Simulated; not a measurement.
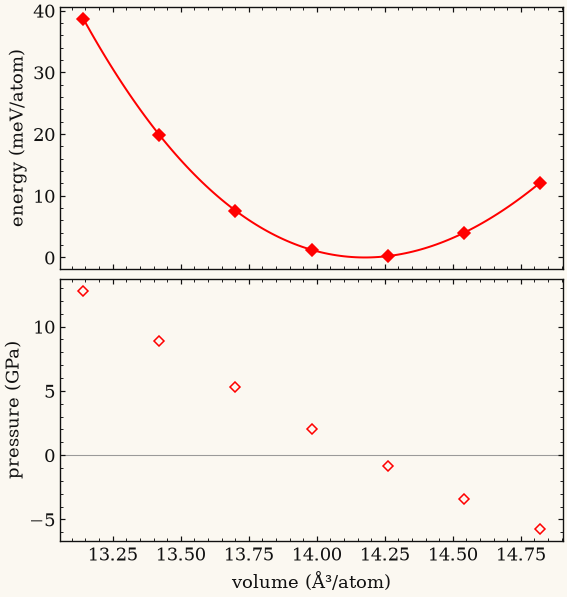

**Figure.** Energy and pressure against volume for TiSi₂, space group Fddd (No. 70).

A third-order Birch–Murnaghan fit gives V0 = 14.18 Å³/atom, B0 = 144 GPa and B′ = 4.3. The energy is 38.69 meV/atom at volume 13.14 Å³/atom and 12.05 meV/atom at 14.82 Å³/atom; the lowest computed point is at volume 14.26 Å³/atom (0.22 meV/atom). The pressure falls from 12.81 GPa at volume 13.14 Å³/atom to −5.77 GPa at 14.82 Å³/atom, and changes sign near 14.18 Å³/atom.

How it was computed, with an electronic-structure code: all-electron LAPW DFT, no spin polarisation; energies at scaled volumes of the given cell, shape and fractions fixed, counted from the fit's minimum, third-order Birch-Murnaghan fit. Level: PBE.

| setting | value |
| --- | --- |
| k mesh | 7×7×7 |
| occupations | Fermi–Dirac |
| smearing width | 0.05 eV |
| potentials | all electron LAPW, scalar relativistic |
| program settings | basis error eV/atom 0.001 |

Cell as given: a = 5.927 Å, b = 4.887 Å, c = 4.761 Å, α = 75.79°, β = 53.07°, γ = 51.14°; 6 atoms.

Note: the atomic fractions, and in a volume scan the shape, are frozen while scaling, which makes layered, chain and framework solids too stiff.

Run time: the PBE equation of state behind this (6 atoms in its input) took 83 s (wall time) on 4 threads of Arm Neoverse V2. The host was shared with other jobs. The program was a development build.
